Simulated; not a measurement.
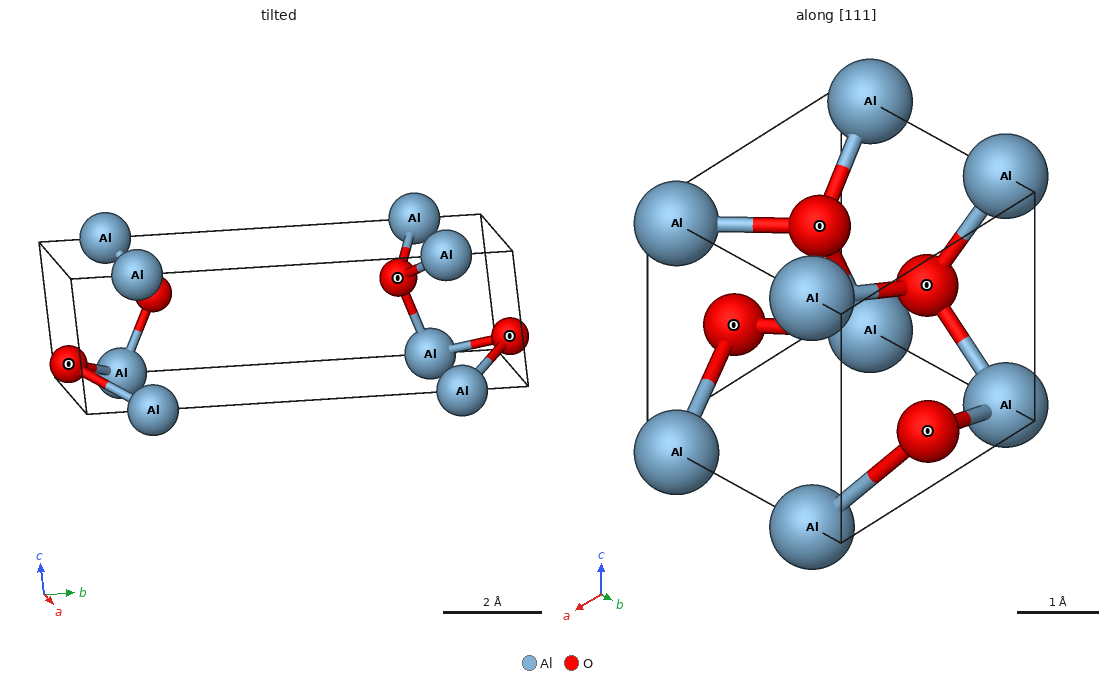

The crystal in a ball-and-stick representation, seen slightly off an axis and along [111]. Thin lines show the conventional unit cell, with boundary atoms drawn in all their periodic places. Cell: a = 2.884 Å, b = 9.337 Å, c = 2.884 Å, α = 90.00°, β = 120.00°, γ = 90.00°.

Summary of the structure:

Formula: Al2O3. The atoms follow space group Pm (No. 6); the Bravais lattice is primitive monoclinic. Atoms per cell: 5 (2 Al, 3 O). With all contacts inside bonding distance counted, the coordination numbers are Al 5 and O 3 to 4 (mean 3.3).

The initial geometry was a structure listed in the Materials Project. The cell was then strained or its atoms displaced on purpose. A calculation with the program used it as input.

The r2SCAN single point behind this (5 atoms in its input) took 25 s (wall time) on one thread of Intel Xeon 6975P-C (Granite Rapids), with a peak memory of 0.76 GiB. The host was shared, so the time is rough. The program was a development build.
